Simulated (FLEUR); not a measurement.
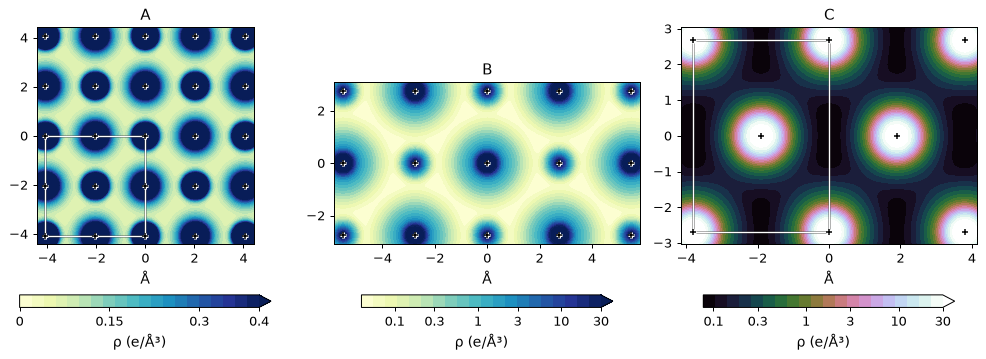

The total electron density of 3 systems, each on a plane through atoms (crosses mark nuclei in the plane).

The calculation used FLEUR Kohn-Sham DFT of a periodic cell, PBE, all-electron (FLEUR).

System 1: SnSb, the (11̄0) plane of the conventional cell. Space group Pm-3m; a structure from a database of computed crystals, not necessarily the ambient phase.

```
Sb Sn
1.0
     3.80331    0.00000    0.00000
     0.00000    3.80331    0.00000
     0.00000    0.00000    3.80331
Sb Sn
1 1
Cartesian
  0.0000 0.0000 0.0000
  1.9017 1.9017 1.9017
```

System 2: LiH, the (010) plane of the conventional cell. Space group Fm-3m.

```
Li H
1.0
     4.07350    0.00000    0.00000
     0.00000    4.07350    0.00000
     0.00000    0.00000    4.07350
Li H
4 4
Cartesian
  0.0000 0.0000 0.0000
  2.0368 2.0368 0.0000
  2.0368 0.0000 2.0368
  0.0000 2.0368 2.0368
  2.0368 0.0000 0.0000
  0.0000 2.0368 0.0000
  0.0000 0.0000 2.0368
  2.0368 2.0368 2.0368
```

System 3: LiBr, the (001) plane of the conventional cell. Space group Fm-3m.

```
Br Li
1.0
     5.50130    0.00000    0.00000
     0.00000    5.50130    0.00000
     0.00000    0.00000    5.50130
Br Li
4 4
Direct
  0.50000 0.00000 0.00000
  0.00000 0.50000 0.00000
  0.00000 0.00000 0.50000
  0.50000 0.50000 0.50000
  0.00000 0.00000 0.00000
  0.50000 0.50000 0.00000
  0.50000 0.00000 0.50000
  0.00000 0.50000 0.50000
```

**Which map belongs to which system?**

Panel A is system 2, LiH: the plane holds Li and H. Li–H (2.04 Å): ρ at the midpoint is about 0.12 e/Å³. Panel B is system 3, LiBr: the plane holds Br and Li. Li–Br (2.75 Å): ρ at the midpoint is about 0.2 e/Å³. Panel C is system 1, SnSb: the plane holds Sb and Sn. Sn–Sb (3.29 Å): the density is about 0.17 e/Å³ at the midpoint.

Timing: 3 timed runs behind this (PBE single point; inputs of 2 atoms) needed 14 to 44 s of wall time each, on one thread of Arm Neoverse V1. Launch command: `inpgen -f crystal.txt -profile fastHighL; fleur_MPI`. The hosts were shared with other jobs, which can slow a run.
